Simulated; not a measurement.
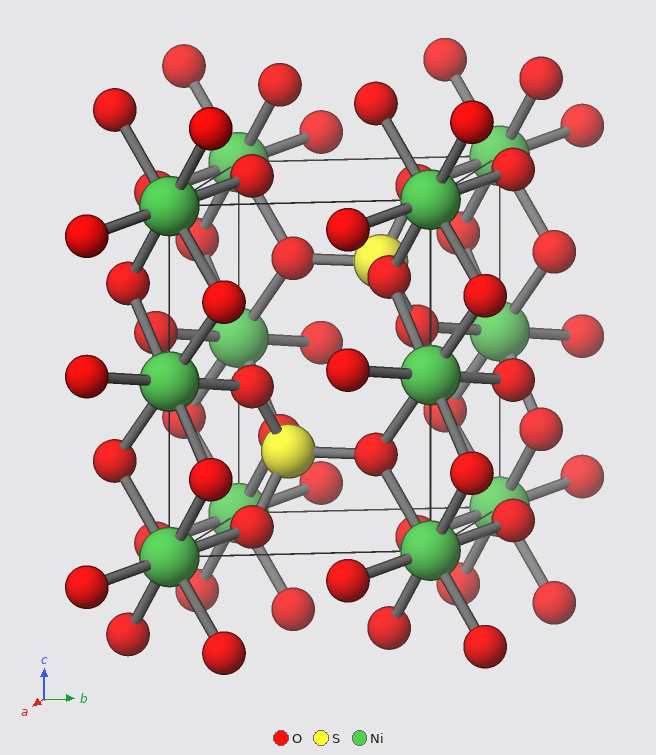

An orthographic ball-and-stick view of the structure, slightly off an axis. The parallelepiped is the simulation cell. A few atoms beyond the faces are included.

```
CELL_PARAMETERS angstrom
2.59703 3.95071 0.00000
2.59703 -3.95071 0.00000
0.00000 0.00000 -6.38602
ATOMIC_POSITIONS crystal
O 0.25000 0.75000 0.95000
O 0.75000 0.25000 0.45000
O 0.75000 0.25000 0.05000
O 0.25000 0.75000 0.55000
S 0.36000 0.64000 0.75000
S 0.64000 0.36000 0.25000
Ni 0.00000 0.00000 0.00000
Ni 0.00000 0.00000 0.50000
O 0.73000 0.77000 0.75000
O 0.27000 0.23000 0.25000
O 0.77000 0.73000 0.25000
O 0.23000 0.27000 0.75000
```

Calculation details: DFT, PAW plane waves, PBE; wavefunction cutoff 420 eV, k-point mesh 4×4×3, Fermi-Dirac smearing of 0.01 eV, collinear spins. The state is antiferromagnetic.

What charge does Bader's analysis assign to each element?

Answer. Ni +1.32 e; S +3.27 e; O -1.17 to -1.12 e.

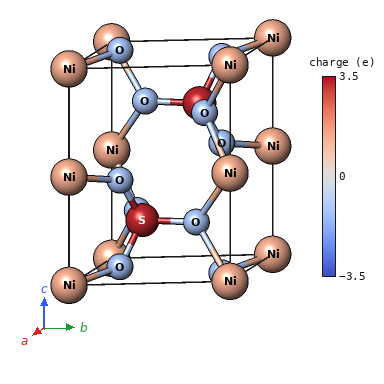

The atoms coloured by those charges.

Provenance: a structure as deposited in the Crystallography Open Database, scaled to 102.3 % of the listed volume; not relaxed. It went into a calculation with the program.

At this level of theory the cell isn't at rest (stretched, at -10 GPa and force components up to 2.4 eV/Å), so its distances can differ from those at equilibrium, the more so the softer the solid, and its magnetic state may change on relaxation.

Run time: the run behind this (12 atoms in its input) needed 84 s of wall time on 2 threads (processor not recorded). The program was a development build.
